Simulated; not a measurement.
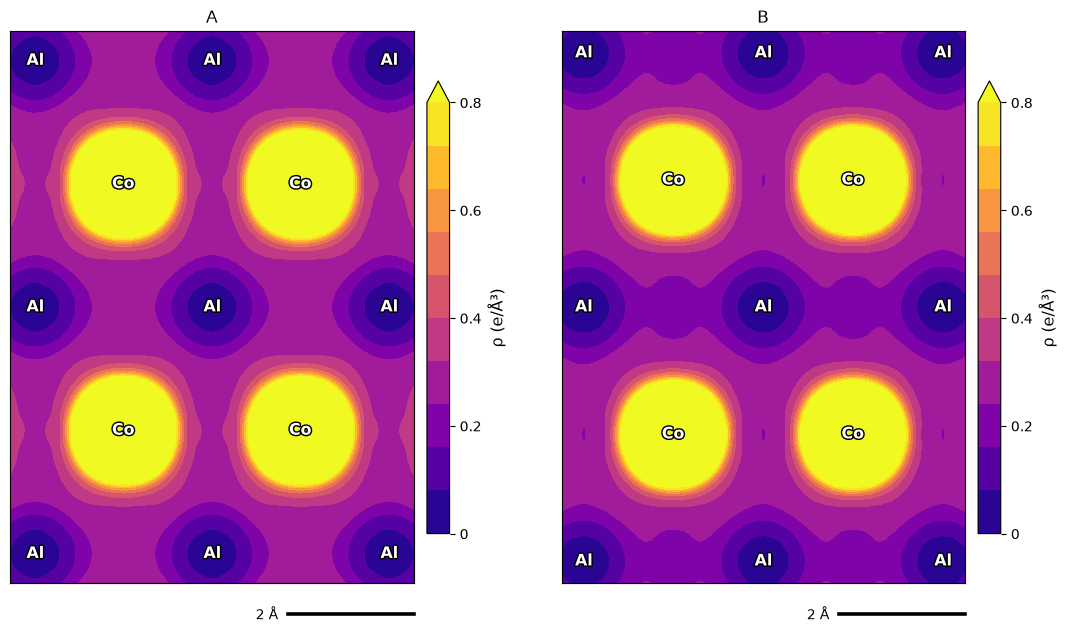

AlCo. The valence electron density of two cells that differ in size and shape, on the (011) plane of each (indices in the axes of the calculation cell), at one length scale and on one colour scale; one has 10.9 and the other 11.7 Å³ an atom.

These are results of an electronic-structure code, DFT PBEsol, scalar-relativistic, plane waves, PAW, not measurements.

The density is the valence pseudo-density of a PAW calculation; it isn't the true density close to the nuclei.

The larger cell:

```xyz
2
Lattice="2.8617 0.0000 0.0000 0.0000 2.8617 0.0000 0.0000 0.0000 2.8617" Properties=species:S:1:pos:R:3 pbc="T T T"
Al    0.0000    0.0000    0.0000
Co    1.4308    1.4308    1.4308
```

The smaller cell: a = 2.819 Å, b = 2.819 Å, c = 2.735 Å, α = 90.00°, β = 90.00°, γ = 90.00°.

Which is the denser cell? Describe the effect of the change.

Answer. Panel A is the smaller cell, by 7 % in volume. From the larger cell to the smaller, the shortest Al–Co contact goes from 2.48 to 2.42 Å, and the density at its midpoint from 0.31 to 0.35 e/Å³; the pressure goes from −7 to 7 GPa.

Of two timed runs behind this (PBEsol single point; inputs of 2 atoms), the shorter took 3.8 s of wall time and the longer 6.6 s, on one thread of virtual AMD Turin (Zen 5). The hosts were shared with other jobs. The program was a development build.
